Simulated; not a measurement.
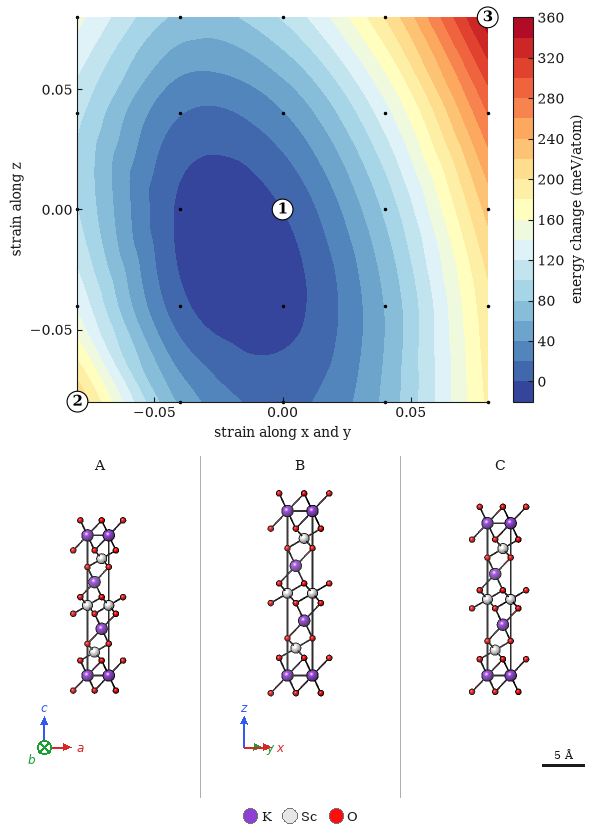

A crystal of KScO2 (R-3m): the cell is strained equally along x and y and separately along z, with the atoms kept at their fractional coordinates. x, y and z are the Cartesian axes of the input. The map is interpolated between the computed points (dots). The frames are shuffled; each belongs to one numbered point. Style: ball-and-stick. Shown: the conventional cell (3 times the calculation's cell), along the b axis. Lengths and directions refer to the drawn axes.

These are results of DFT LDA, scalar-relativistic, plane waves, PAW, not measurements. Settings: plane-wave cutoff 420 eV; k-point mesh 9 × 9 × 9; occupations gaussian; smearing width 0.05 eV; no spin polarisation. Energies (free energies at the smearing named) are counted from the cell as listed in its source, which wasn't relaxed.

Question: Which frame belongs to which numbered point?

Answer: Point 1 is frame C, at (0.000, 0.000) and 0 meV/atom; 2 is frame A, at (−0.080, −0.080) and 220 meV/atom; 3 is frame B, at (0.080, 0.080) and 352 meV/atom. In pairs of (strain along x and y; strain along z): the lowest computed point lies at (0.000, −0.040) (−9 meV/atom), the highest at (0.080, 0.080) (352 meV/atom). The valley is tilted: raising the in-plane strain is made harder by raising the strain along z. Over the ranges scanned the energy rises more along the first axis, the in-plane strain. The pressure runs from −21.1 GPa at (0.080, 0.080) to 39.9 GPa at (−0.080, −0.080).

Time and hardware: 25 of the runs behind this (LDA single point; inputs of 4 atoms) needed 2.1 to 3.3 s of wall time each (median 2.6 s), on one thread (processor not recorded). The program was a development build.
